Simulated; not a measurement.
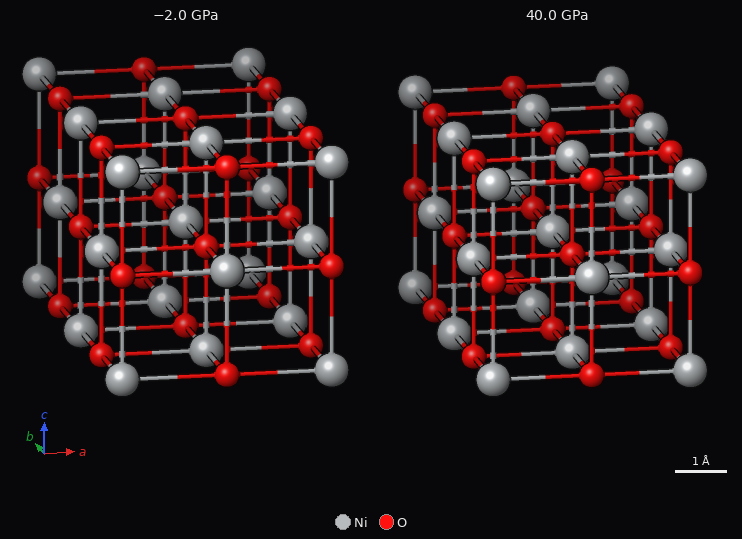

A crystal of NiO (set up in Fm-3m), relaxed (cell and atoms) at several target pressures. The picture shows the first and the last member. A ball-and-stick model of the conventional cell (4 times the calculation's cell), repeated 1 × 2 × 1 with one cell outlined, seen slightly off an axis. Lengths and directions refer to the drawn axes.

Computed with an electronic-structure code: DFT PBE, scalar-relativistic, plane waves, PAW. Set-up: plane-wave cutoff 420 eV; k-point mesh 18 × 18 × 18; occupations gaussian; smearing width 0.1 eV; collinear spin; cell and atoms relaxed; force threshold 0.008 eV/Å.

```csv
pressure (GPa),volume (Å³/atom),a (Å)
−2.0,9.489,4.234
0.0,9.369,4.216
2.0,9.257,4.199
5.0,9.102,4.176
10.0,?,?
20.0,8.492,4.080
40.0,7.901,3.983
```

Question: Estimate the missing row from the others, and compare with the calculation.

Answer: Murnaghan's form V = V₀(1 + B′P/B₀)^(−1/B′), with V₀ = 9.369 Å³ from the row at zero pressure, fits the other rows with B₀ = 166 GPa and B′ = 3.87 (largest miss 0.005 Å³). At 10.0 GPa it gives 9.369 × (1 + 3.87 × 10.0/166)^(−1/3.87) = 8.875 Å³ per atom. The calculation gives 8.875 Å³/atom (a = 4.141 Å). The estimate is right to the digits shown. From the first member to the last: Ni–O 2.117 → 1.992 Å.

The whole series:

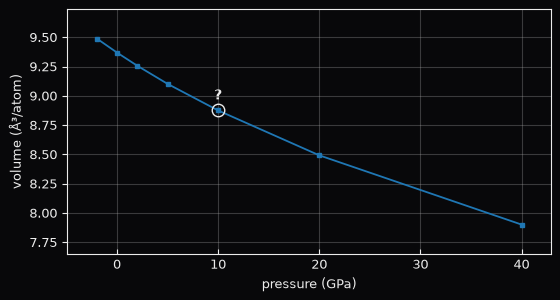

The cells carry a magnetic moment (1.8 to 1.1 μB per cell, summed over the sites, first to last member); only the order that this cell allows was tried.

Time and hardware: 7 of the runs behind this (inputs of 2 atoms) took 8.8 to 35 s of wall time each (median 16 s), on one thread of AMD EPYC 9R45 (Zen 5) or Intel Xeon 6975P-C (Granite Rapids). Of these: PBE cell relaxation, 35 s. Launch command: `dft run input.yaml --threads 1 --pin off --max-ram 2560MiB --backend cpu --events-out ev --progress --plain --runs-dir out`. The hosts were shared, so the times are rough. The program was a development build.
